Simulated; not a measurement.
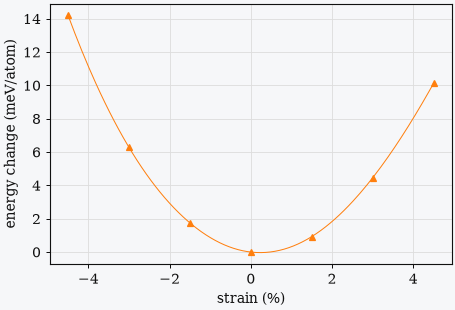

Plotted: energy change against strain.

Computed with an electronic-structure code: energy, stress and cell of a relaxed crystal along a series of strains, atoms and what the cell freedom names relaxed within the symmetry; stress is positive in compression; plane waves with PAW datasets, Γ-centred k mesh; energies extrapolated to zero smearing. Level: PBEsol, no spin polarisation.

Question: For which of these solids was it computed?
A. Al₃Cu₂, P-3m1 (No. 164), 14.5 Å³/atom, strain kind shear ca
B. CoSi₂, Fm-3m (No. 225), 12.5 Å³/atom, strain kind uniaxial c
C. AlCo, Pm-3m (No. 221), 11.2 Å³/atom, strain kind uniaxial a

Answer: B, CoSi₂: energy change from 0.00 meV/atom to 14.20 meV/atom. The others give: AlCo, energy change from 0.00 meV/atom to 9.11 meV/atom; Al₃Cu₂, energy change from 0.00 meV/atom to 7.77 meV/atom.

For AlCo, limits of the calculation: no spin polarisation, a magnetic state may lie lower.

For CoSi₂, limits of the calculation: given cell holds a small stress on this mesh; no spin polarisation, a magnetic state may lie lower.

Timing: 20 timed runs behind this (inputs of 2 to 6 atoms) took 4.2 s to 3.5 min of wall time each (median 53 s), on one thread of various AMD EPYC and Intel Xeon processors. The hosts were shared, and the program was a development build.
